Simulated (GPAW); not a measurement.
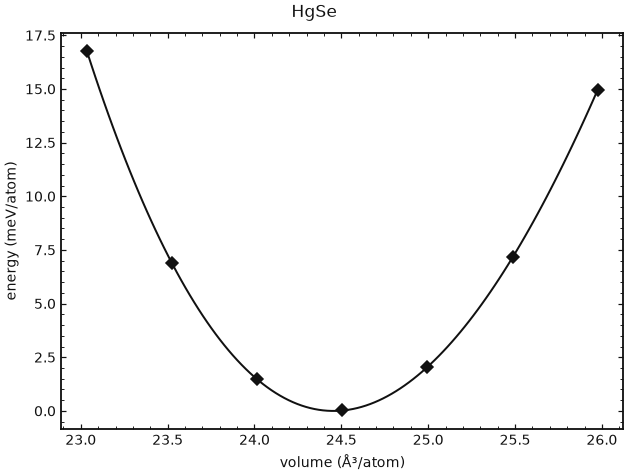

The picture above shows the energy against volume for HgSe, space group Fm-3m (No. 225).

Structure:
```yaml
crystal:
  lattice:
    - [0.00000, 2.90461, 2.90461]
    - [2.90461, 0.00000, 2.90461]
    - [2.90461, 2.90461, 0.00000]
  atoms:
    - { symbol: Hg, position: [0.00000, 0.00000, 0.00000] }
    - { symbol: Se, position: [0.50000, 0.50000, 0.50000] }
```

How it was computed, with GPAW 26.7.0: PAW DFT in plane waves, on a grid or in atomic orbitals, no spin polarisation; energies at scaled volumes of the given cell, shape and fractions fixed, counted from the fit's minimum, third-order Birch-Murnaghan fit. Level: PBE.

- k mesh: 8×8×8
- occupations: Fermi–Dirac
- smearing width: 0.05 eV
- potentials: GPAW PAW data sets (gpaw data 1.2.1)
- wave cutoff: 600 eV
- program settings: basis pw

This calculation gives: equilibrium volume 24.45 Å³/atom and bulk modulus 57.5 GPa.

Now Hg is replaced by La on all its sites, which gives LaSe in the same structure. The second calculation uses wave cutoff 800 eV and k mesh 8×8×8. What happens?

The equilibrium volume rises from 24.45 to 28.50 Å³/atom (+17 %) and the bulk modulus rises from 57.5 to 68.7 GPa (+19 %).

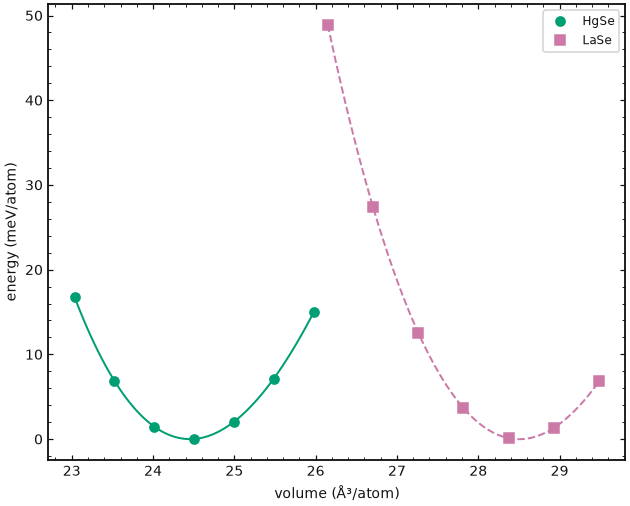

The two results together.

For HgSe, limits of the calculation: spin-orbit coupling left out, heavy elements.

For LaSe, limits of the calculation: compensation charges of f shells cut short.

V0 and the bulk modulus come from third-order Birch–Murnaghan fits.

Cost: of two timed runs behind this (PBE equation of state; inputs of 2 atoms), the shorter took 93 s of wall time and the longer 4.3 min, on one thread of Arm Neoverse V1 or Arm Neoverse V2. The hosts were shared, so the times are rough.
